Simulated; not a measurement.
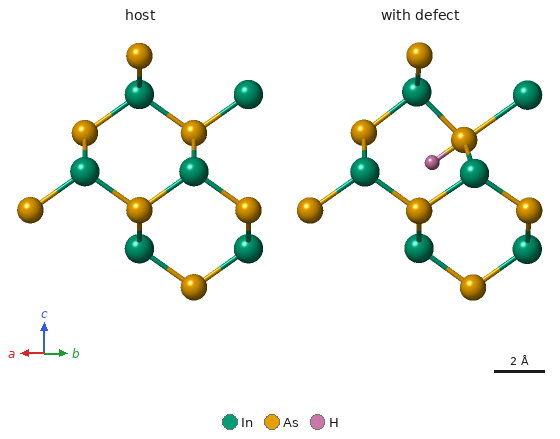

Left: perfect InAs. Right: the same region with one point defect, after relaxing the atoms in a supercell of 32 sites. The picture is a ball-and-stick view of the atoms within 5.4 Å of one point, in a slice 5.0 Å thick across the line of sight, seen along [110].

Level of theory: DFT PBE, scalar-relativistic, plane waves, PAW. (plane-wave cutoff 420 eV; k-point mesh 3 × 3 × 3; occupations gaussian; smearing width 0.1 eV; no spin polarisation) The cell is small and the k-mesh coarse, so the numbers are rough. The axes drawn are those of the host's conventional cell.

What kind of defect was made?

Answer. An extra hydrogen atom is put between the host's atoms (an interstitial).

The charge state of the cell is 0.

What does the relaxation do around it?

Answer. The H atom starts at a place that has, in the undisturbed host, about 4 As at 2.68 Å, 6 In at 3.09 Å around it and ends with 1 As at 1.57 Å. Of the host's atoms, an arsenic atom moves furthest from its site, by 0.46 Å. The H atom itself moves about 0.64 Å from where it was put, the exact value depending on how a shift of the host is counted.

Wall times, where recorded: PBE single point (32 atoms), 14 s; PBE relaxation (33 atoms), 12 min. They ran on 4 threads of AMD EPYC 9R45 (Zen 5). The times give a sense of scale, and aren't a controlled comparison. The machines were shared, so the times are rough. The program was a development build.
